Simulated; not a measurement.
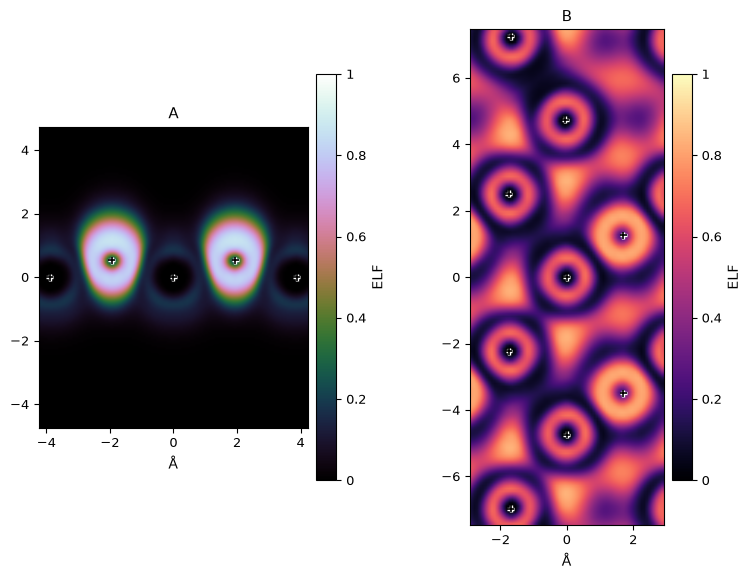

The ELF of 2 systems, each on a plane through atoms (crosses mark nuclei in the plane).

Level of theory: DFT r2SCAN, scalar-relativistic, plane waves, PAW.

System 1: ZnO (slab), the (010) plane of the calculation cell, a cut from vacuum to vacuum. 

System 2: Ti3O, the (010) plane of the conventional cell. Space group P312; a cell that goes back to a database of computed crystals (as listed there, or changed since), not necessarily the ambient phase; computed without spin polarisation.

```
Ti O
1.0
     5.13093    0.00000    0.00000
    -2.56547    4.44352    0.00000
     0.00000    0.00000   14.22156
Ti O
18 6
Direct
  0.66092 0.66042 0.25534
  0.66146 0.66140 0.92129
  0.66723 0.99396 0.41169
  0.66723 0.67327 0.58831
  0.33860 0.33854 0.07871
  0.66146 0.00006 0.07871
  0.33860 0.00006 0.92129
  0.99949 0.66042 0.74466
  0.00604 0.67327 0.41169
  0.99949 0.33908 0.25534
  0.33958 0.00051 0.25534
  0.00604 0.33277 0.58831
  0.66092 0.00051 0.74466
  0.99994 0.33854 0.92129
  0.99994 0.66140 0.07871
  0.33958 0.33908 0.74466
  0.32673 0.99396 0.58831
  0.32673 0.33277 0.41169
  0.33333 0.66667 0.16679
  0.66667 0.33333 0.83308
  0.66667 0.33333 0.16692
  0.33333 0.66667 0.83321
  0.00000 0.00000 0.50000
  0.33333 0.66667 0.50000
```

### Match each panel to its system.

Panel A is system 1, ZnO: the plane holds Zn and O. Zn–O (2.02 Å): the ELF peaks at about 0.80 in the valence shell of O, 0.6 Å from its nucleus, and is about 0.20 at the midpoint; no shared electron pair shows on this line. Panel B is system 2, Ti3O: the plane holds Ti and O. Ti–O (2.11 Å): the ELF peaks at about 0.80 in the valence shell of O, 0.6 Å from its nucleus, and is about 0.10 at the midpoint: no localised pair shows between them.

Wall-clock times: r2SCAN single point (4 atoms), 26 s on 2 threads of Intel Xeon Platinum 8375C (Ice Lake); r2SCAN cell relaxation (24 atoms), 15 min on 4 threads of Intel Xeon Platinum 8488C (Sapphire Rapids). Launch command of the longer: `dft run input.yaml --threads 4 --pin off --max-ram 10240MiB --backend cpu --events-out ev --progress --plain --runs-dir out`. The times give a sense of scale, and aren't a controlled comparison. The hosts were shared, and the program was a development build.
